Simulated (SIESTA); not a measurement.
## A series of single points on P

System: P (Cmce, 4 atoms in the cell).
Method: Kohn-Sham DFT of a periodic cell, LDA, PseudoDojo 0.4 standard, converted to PSML, no spin polarisation (SIESTA 5.4.2).

The 7 runs differ only in the geometry, by an even scaling of the cell at fixed fractional positions. The structure derives from a Materials Project entry.

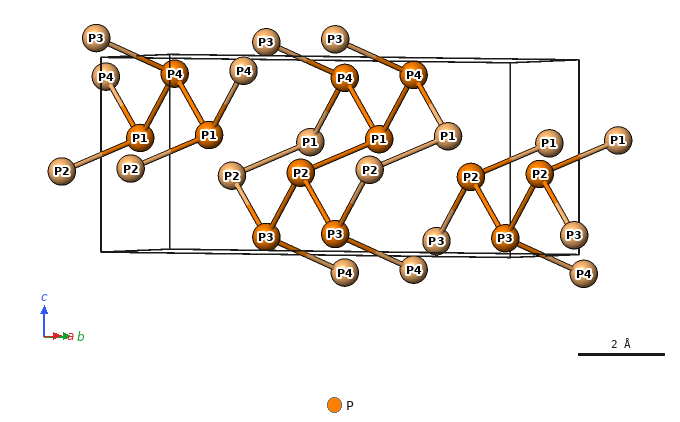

Figure 1. The structure of run 4 (ball-and-stick view of the cell 2 times as large as that of the calculation, set on its symmetry axes, seen at an oblique angle; neighbours outside the cell are drawn fainter; atoms are numbered from 1 in the order of the input). An atom can appear more than once, as a periodic image.

## Input of run 4
```
SystemName                      P
SystemLabel                     P
NumberOfSpecies                 1
NumberOfAtoms                   4
%block ChemicalSpeciesLabel
  1  15 P
%endblock ChemicalSpeciesLabel

LatticeConstant                 1.0 Ang
%block LatticeVectors
     1.6477431241    -5.4650377251     0.0000000000
     1.6477431241     5.4650377251     0.0000000000
     0.0000000000     0.0000000000     4.5436355900
%endblock LatticeVectors
AtomicCoordinatesFormat         Fractional
%block AtomicCoordinatesAndAtomicSpecies
     0.9041431300     0.0958568700     0.5888151700  1  P
     0.0958568700     0.9041431300     0.4111848300  1  P
     0.5958568700     0.4041431300     0.0888151700  1  P
     0.4041431300     0.5958568700     0.9111848300  1  P
%endblock AtomicCoordinatesAndAtomicSpecies

%block kgrid.MonkhorstPack
    8   0   0  0.0
    0   8   0  0.0
    0   0   6  0.0
%endblock kgrid.MonkhorstPack
XC.Functional                   LDA
XC.Authors                      PW92
PAO.BasisSize                   DZP
PAO.EnergyShift                 0.003 Ry
Mesh.Cutoff                     500 Ry
OccupationFunction              FD
ElectronicTemperature           0.05 eV
MaxSCFIterations                120
SCF.MustConverge                false
SCF.Mixer.Method                Pulay
SCF.Mixer.Weight                0.25
SCF.Mixer.History               8
SCF.DM.Tolerance                5.0e-05
SCF.H.Tolerance                 1.0e-03 eV
WriteForces                     true
Charge.Mulliken                 end
BandLinesScale                  ReciprocalLatticeVectors
%block BandLines
    1    0.000000   0.000000   0.000000  \Gamma
   10    0.272727   0.272727   0.000000  X
    3    0.000000   0.500000   0.000000  S
    7    0.000000   0.500000   0.500000  R
    3    0.272727   0.272727   0.500000  A
   10    0.000000   0.000000   0.500000  Z
    7    0.000000   0.000000   0.000000  \Gamma
    6   -0.500000   0.500000   0.000000  Y
    8   -0.272727   0.727273   0.000000  X1
    7   -0.272727   0.727273   0.500000  A1
    8   -0.500000   0.500000   0.500000  T
    7   -0.500000   0.500000   0.000000  Y
    1    0.000000   0.000000   0.500000  Z
    6   -0.500000   0.500000   0.500000  T
%endblock BandLines
```

Command:
```bash
siesta P.fdf > P.out 2>&1
```

Run 5 has the same physical settings and fractional positions; its lattice vectors (Å) are:
```
   1.658656   -5.501231    0.000000
   1.658656    5.501231    0.000000
   0.000000    0.000000    4.573727
```

## Results, with one run withheld

```tsv
run	volume per atom (Å³)	free energy per atom, from the lowest run given (meV)	pressure (GPa)	gap on the mesh (eV)
1	19.230	12.94	4.44	0.03
2	19.639	4.14	2.50	0.02
3	20.049	0.00	0.78	0.00
4	20.458	0.05	−0.78	0.02
5	20.867	?	?	?
6	21.276	11.04	−3.42	0.09
7	21.685	21.25	−4.55	0.13
```

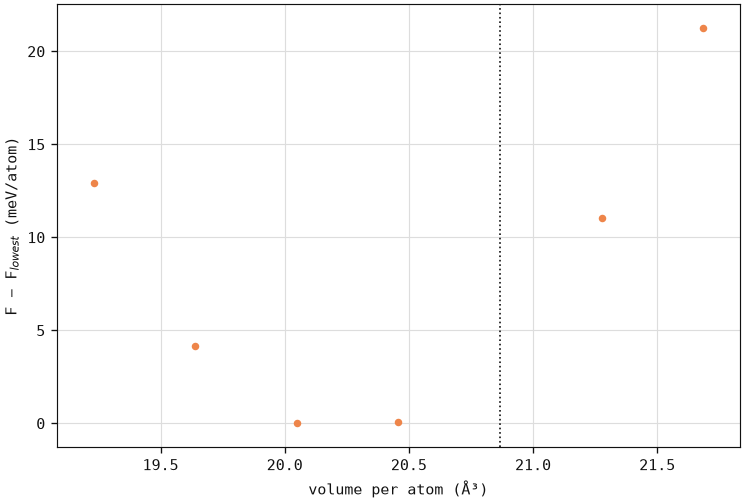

Figure 2. Free energy per atom of the runs given; the dotted line marks run 5.

Fit the runs given and predict run 5.

A cubic polynomial in V^(−2/3) (the Birch–Murnaghan form), fitted to the 6 runs given, misses them by under 0.01 meV per atom. With x = V^(−2/3) − 0.13412 Å⁻², it reads F = −0.32103 − 600.97 x + 6.0214e+05 x² + 7.3355e+05 x³ (meV per atom). At run 5 it gives 3.86 meV per atom, and the run itself gives 3.86. The slope of the fit gives a pressure −dF/dV of −2.18 GPa there, and the run prints −2.17 GPa. The fit has its minimum at 20.246 Å³ per atom, where V d²F/dV² gives 76.9 GPa. Cell shape and fractional positions are held, so this is the stiffness under even scaling; the relaxed bulk modulus wasn't computed. The gap on the mesh lies between 0.00 eV (run 3) and 0.13 eV (run 7); run 5 has 0.06 eV. These are gaps of this functional on this mesh, which can miss the band edges; they aren't the measured gap.

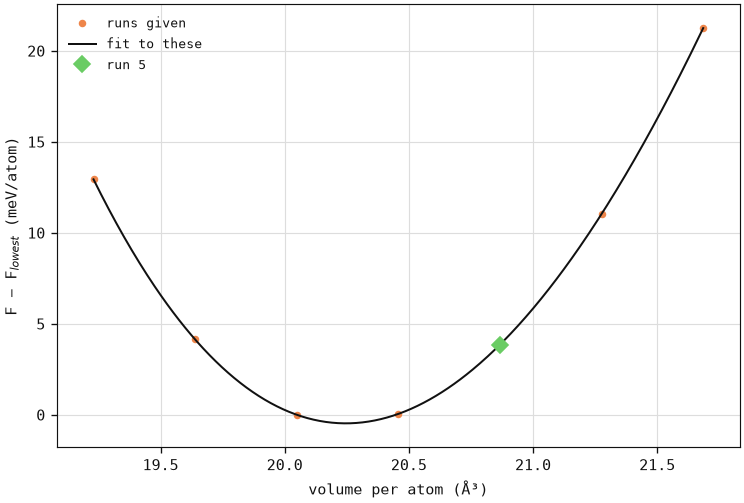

Figure 3. The fit and the withheld run.

## Some lines of the output (run 5)
```
[...]
outcell: Cell volume (Ang**3)        :     83.4673
stepf: Fermi-Dirac step function
siesta: Etot    =      -756.092056
siesta: FreeEng =      -756.092378
        iscf     Eharris(eV)        E_KS(eV)     FreeEng(eV)     dDmax    Ef(eV) dHmax(eV)
siesta: E_KS(eV) =             -756.1463
siesta: E_KS - E_eggbox =      -756.1463
siesta: Etot    =      -756.146303
siesta: FreeEng =      -756.146894
siesta:         Fermi =      -4.421766
siesta: Cell volume =         83.467294 Ang**3
    Orbital volume contribution        =           3.138338 eV
```

Notes: Points of doubt noted for this run: mulliken charges mean little with such far-reaching orbitals. With a small basis of atomic orbitals these values can differ much from converged plane-wave results.

Wall times with 4 atoms in the input: LDA band structure, 76 s on one thread of Arm Neoverse V1; LDA single point (6 runs), 3.1 to 3.9 min each on one thread of Intel Xeon at 2.5 GHz (Skylake/Cascade Lake). Launch command of the longest: `siesta < P.fdf > P.out 2>&1`. This isn't a like-for-like benchmark. The hosts were shared, so the times are rough.
